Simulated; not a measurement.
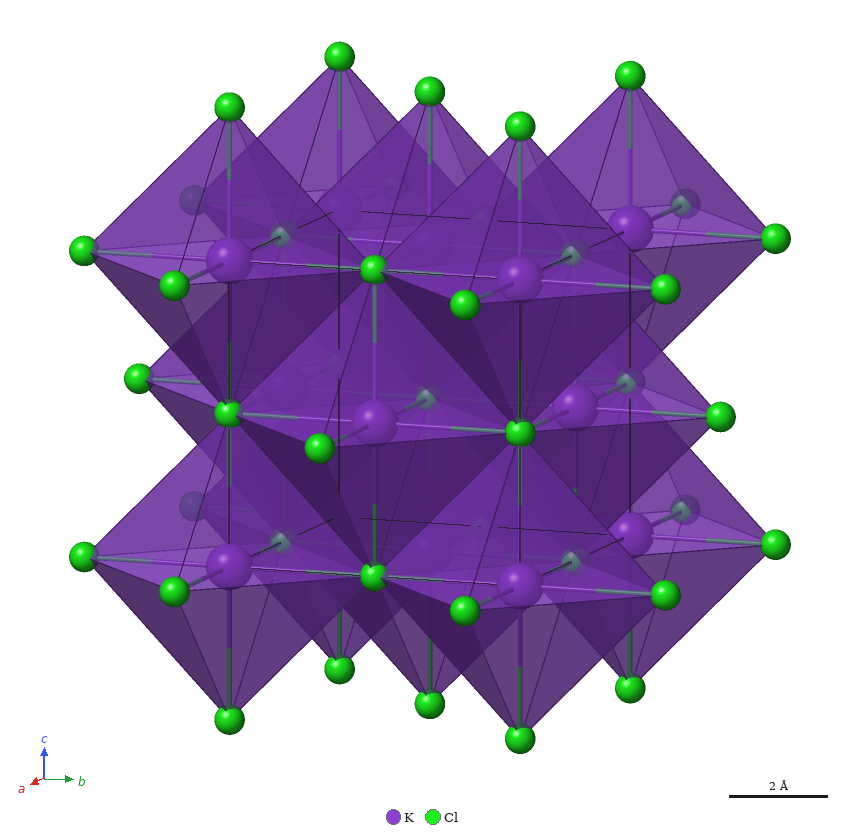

The structure above is drawn in polyhedral style and viewed slightly off an axis. The outline marks the conventional unit cell. A few atoms beyond the faces are included. Cell: a = 6.38 Å, b = 6.38 Å, c = 6.38 Å, α = 90.00°, β = 90.00°, γ = 90.00°.

It goes back to a structure as deposited in the Crystallography Open Database. Earlier steps of the study, as a rule a relaxation of our own, may have changed the cell and positions, so they can lie some per cent off the listed ones. It went into a calculation with the program.

Question: What can be read from this drawing?

Answer: Chemical formula KCl. The space group is Fm-3m (No. 225); the lattice is face-centred cubic. Among the common structure types it is rock salt (NaCl type). With Z = 4, the cell contains 4 K, 4 Cl. The polyhedra are KCl6 octahedra; they share corners and edges. Around each K lie six Cl in an octahedral arrangement at about 3.2 Å. Each Cl atom is coordinated by six K in an octahedral arrangement at about 3.2 Å.

All computed values are from DFT PBE, scalar-relativistic, plane waves, PAW. Settings: wavefunction cutoff 420 eV, k-points about 0.28 Å⁻¹ apart, Gaussian smearing of 0.02 eV, no spin polarisation.

Question: Predict the gap.

Answer: An insulator at this level, with a gap of 5.05 eV, direct.

Question: List the Bader charges.

Answer: K +0.84 e; Cl -0.84 e.

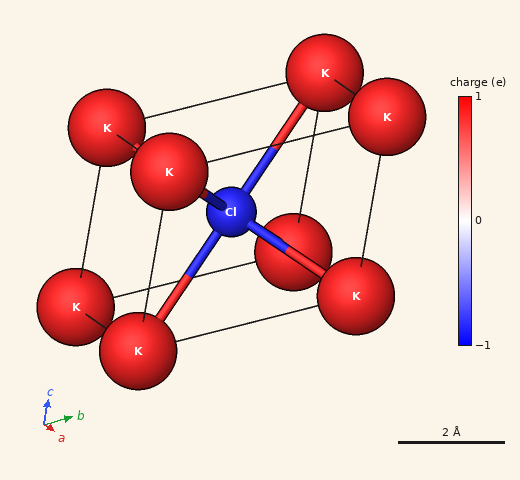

The atoms coloured by those charges. The run's cell of 2 atoms is drawn, so axes and origin can differ from the first picture.

Question: Does this geometry sit at a stationary point of the energy?

Answer: Yes. All forces vanish to within 0.01 eV/Å. The pressure is 0.0 GPa, close to zero.

A run of the PBE single point behind this (2 atoms in its input) took 9.6 s of wall time on one thread of Arm Neoverse V1, with a peak memory of 0.3 GiB. The command was `dft run input.yaml --threads 1 --pin off --max-ram 2560MiB --backend cpu --events-out ev --progress --plain --runs-dir out`. The host was shared with other jobs. The program was a development build.
